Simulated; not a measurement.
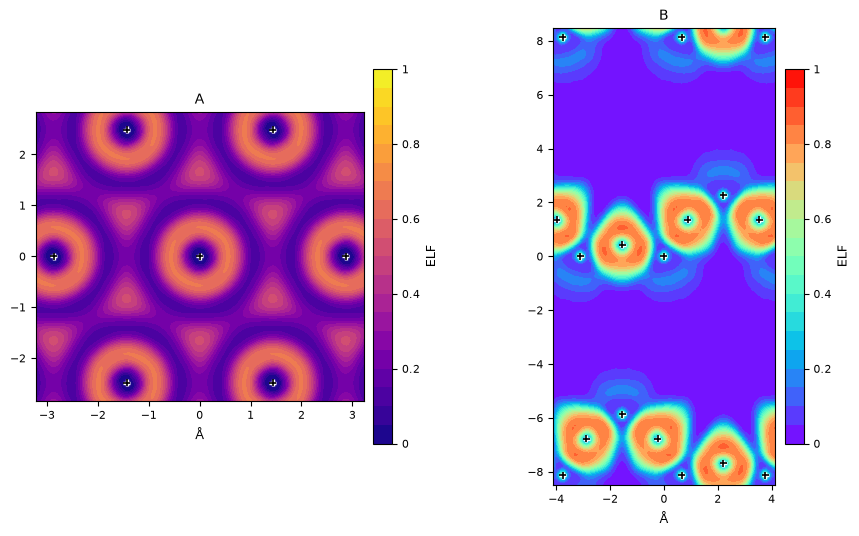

The electron localisation function of 2 systems, each on a plane through atoms (crosses mark nuclei in the plane).

All numbers below come from DFT PBEsol, scalar-relativistic, plane waves, PAW.

System 1: Ti, the (001) plane of the calculation cell. Space group Fm-3m; computed without spin polarisation.

```
CELL_PARAMETERS angstrom
-4.06000 4.06000 0.00000
0.00000 4.06000 -4.06000
-4.06000 0.00000 -4.06000
ATOMIC_POSITIONS crystal
Ti 0.00000 0.50000 0.50000
Ti 0.00000 0.00000 0.50000
Ti 0.00000 0.50000 0.00000
Ti 0.00000 0.00000 0.00000
Ti 0.50000 0.50000 0.50000
Ti 0.50000 0.00000 0.50000
Ti 0.50000 0.50000 0.00000
Ti 0.50000 0.00000 0.00000
```

System 2: SiO2, the (001) plane of the conventional cell. Space group Cmcm; a cell that goes back to a database of computed crystals (as listed there, or changed since), not necessarily the ambient phase.

```xyz
36
Lattice="7.5308 0.0000 0.0000 0.0000 16.2569 0.0000 0.0000 0.0000 5.2514" Properties=species:S:1:pos:R:3 pbc="T T T"
Si    1.5547    3.1891    3.9386
Si    5.3201   11.3176    3.9386
Si    1.5547   13.0678    1.3129
Si    5.3201    4.9393    1.3129
Si    2.2107   11.3176    3.9386
Si    5.9761    3.1891    3.9386
Si    2.2107    4.9393    1.3129
Si    5.9761   13.0678    1.3129
Si    0.0000    9.0548    3.9386
Si    3.7654    0.9263    3.9386
Si    0.0000    7.2021    1.3129
Si    3.7654   15.3306    1.3129
O     1.8827    4.0642    0.0000
O     5.6481   12.1927    0.0000
O     1.8827   12.1927    0.0000
O     5.6481    4.0642    0.0000
O     1.8827   12.1927    2.6257
O     5.6481    4.0642    2.6257
O     1.8827    4.0642    2.6257
O     5.6481   12.1927    2.6257
O     2.4334    1.8395    3.9386
O     6.1988    9.9679    3.9386
O     2.4334   14.4174    1.3129
O     6.1988    6.2890    1.3129
O     1.3320    9.9679    3.9386
O     5.0974    1.8395    3.9386
O     1.3320    6.2890    1.3129
O     5.0974   14.4174    1.3129
O     0.0000    2.7518    3.9386
O     3.7654   10.8803    3.9386
O     0.0000   13.5051    1.3129
O     3.7654    5.3766    1.3129
O     0.0000    8.1285    2.6257
O     3.7654    0.0000    2.6257
O     0.0000    8.1285    0.0000
O     3.7654    0.0000    0.0000
```

**Match each panel to its system.**

Panel A is system 1, Ti: the plane holds Ti. Ti–Ti (2.87 Å): the ELF is about 0.20 at the midpoint (no localised pair shows between them). Panel B is system 2, SiO2: the plane holds Si and O. Si–O (1.61 Å): the ELF peaks at about 0.85 between the atoms; a polar covalent bond.

Wall-clock times: PBEsol single point (8 atoms), 6.3 s on 2 threads of Intel Xeon 6975P-C (Granite Rapids); PBEsol cell relaxation (18 atoms), 88 s on 4 threads of Arm Neoverse V2. Launch command of the longer: `dft run input.yaml --threads 4 --pin off --max-ram 9216MiB --backend cpu --events-out ev --progress --plain --runs-dir out`. Each time covers all that its run computed. The hosts were shared, so the times are rough. The program was a development build.
